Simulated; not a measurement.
```yaml
crystal:
  lattice:
    - [0.00000, 0.00000, -6.64117]
    - [8.08331, 0.00000, 0.00000]
    - [-4.04165, -7.00035, 0.00000]
  atoms:
    - { symbol: Al, position: [0.99930, 0.83333, 0.16667] }
    - { symbol: Al, position: [0.99930, 0.33333, 0.16667] }
    - { symbol: Al, position: [0.99930, 0.83333, 0.66667] }
    - { symbol: Al, position: [0.99930, 0.33333, 0.66667] }
    - { symbol: Al, position: [0.49930, 0.16667, 0.33333] }
    - { symbol: Al, position: [0.49930, 0.66667, 0.33333] }
    - { symbol: Al, position: [0.49930, 0.16667, 0.83333] }
    - { symbol: Al, position: [0.49930, 0.66667, 0.83333] }
    - { symbol: As, position: [0.62470, 0.83333, 0.16667] }
    - { symbol: As, position: [0.62470, 0.33333, 0.16667] }
    - { symbol: As, position: [0.62470, 0.83333, 0.66667] }
    - { symbol: As, position: [0.62470, 0.33333, 0.66667] }
    - { symbol: As, position: [0.12470, 0.16667, 0.33333] }
    - { symbol: As, position: [0.12470, 0.66667, 0.33333] }
    - { symbol: As, position: [0.12470, 0.16667, 0.83333] }
    - { symbol: As, position: [0.12470, 0.66667, 0.83333] }
```

Space group P6₃mc; a structure from a database of computed crystals, not necessarily the ambient phase.

Method: DFT PBE, scalar-relativistic, plane waves, PAW.

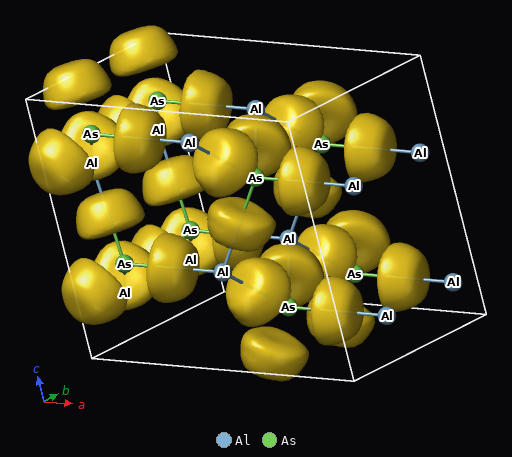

AlAs. Isosurface of the electron localisation function at 0.7 (yellow), seen slightly off an axis. Only the valence region is drawn (cores and ρ < 0.01 e/Å³ removed). Sticks mark near contacts.

In a PAW calculation such maps are meaningful between the atoms, not at the nuclei.

> Identify the bonds, lone pairs and shells in this picture.

The surface consists of 32 regions between bonded Al–As atoms (shared pairs), counted in one cell of 16 atoms. Any copies at cell faces, edges or corners count once.

Values along the shortest contacts:
Al–As (2.48 Å): the ELF peaks at about 0.95 between the atoms; a shared electron pair.

Run time: a run of the PBE single point behind this (16 atoms in its input) took 2 s of wall time on 4 threads of AMD EPYC 9R45 (Zen 5), with a peak memory of 1 GiB. Launch command: `dft run input.yaml --threads 4 --pin off --max-ram 8192MiB --backend cpu --events-out ev --progress --plain --runs-dir out`. The host was shared, and the program was a development build.
